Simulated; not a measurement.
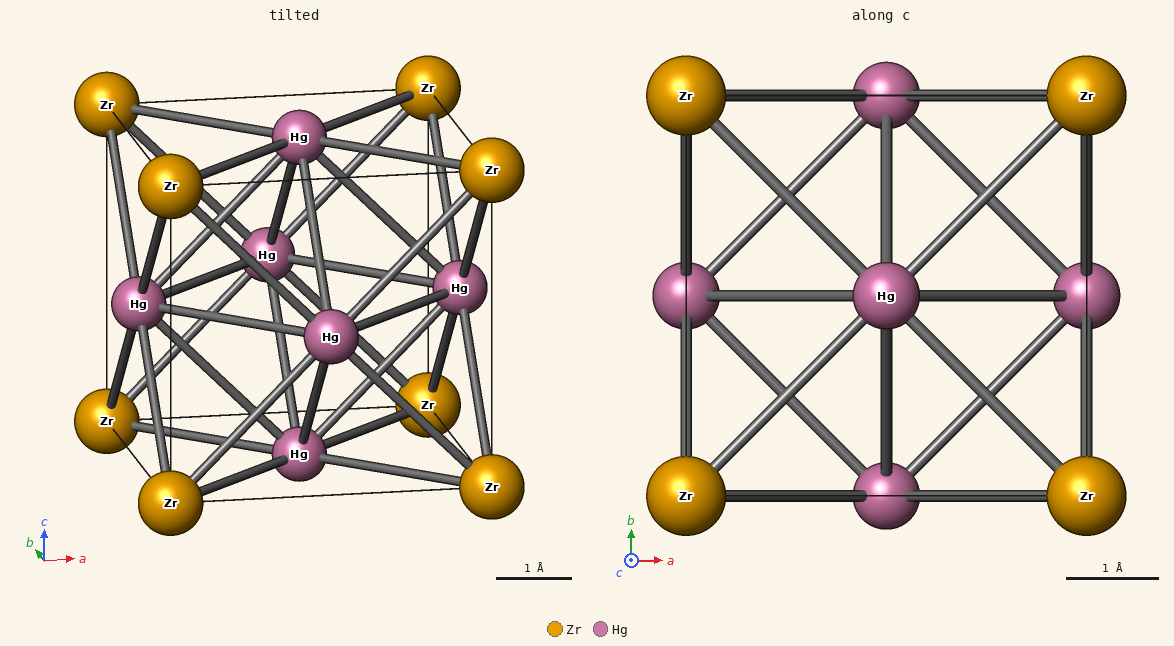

View slightly off an axis and along the c axis, drawn as a ball-and-stick model. The parallelepiped is the conventional unit cell. Cell: a = 4.394 Å, b = 4.394 Å, c = 4.394 Å, α = 90.00°, β = 90.00°, γ = 90.00°.

- It has the composition ZrHg$_{3}$.
- The symmetry is that of Pm-3m (No. 221), on a primitive cubic lattice.
- It belongs to the family called Cu₃Au (L1₂) type.
- It has 4 atoms to the cell (1 Zr, 3 Hg).
- The neighbours of Zr are twelve Hg in a cuboctahedral arrangement at about 3.1 Å. Around each Hg lie eight Hg and four Zr in a cuboctahedral arrangement (about 3.1 Å to Hg, 3.1 Å to Zr).
- The bonds build a three-dimensional framework.

Its origin is a structure as deposited in the Crystallography Open Database. The cell was then strained or its atoms displaced on purpose. The program was used for an electronic-structure calculation on it.

The run behind this (4 atoms in its input) needed 1.8 min (wall time) on one thread of Arm Neoverse V1, with a peak memory of 0.63 GiB. The host was shared, and the program was a development build.
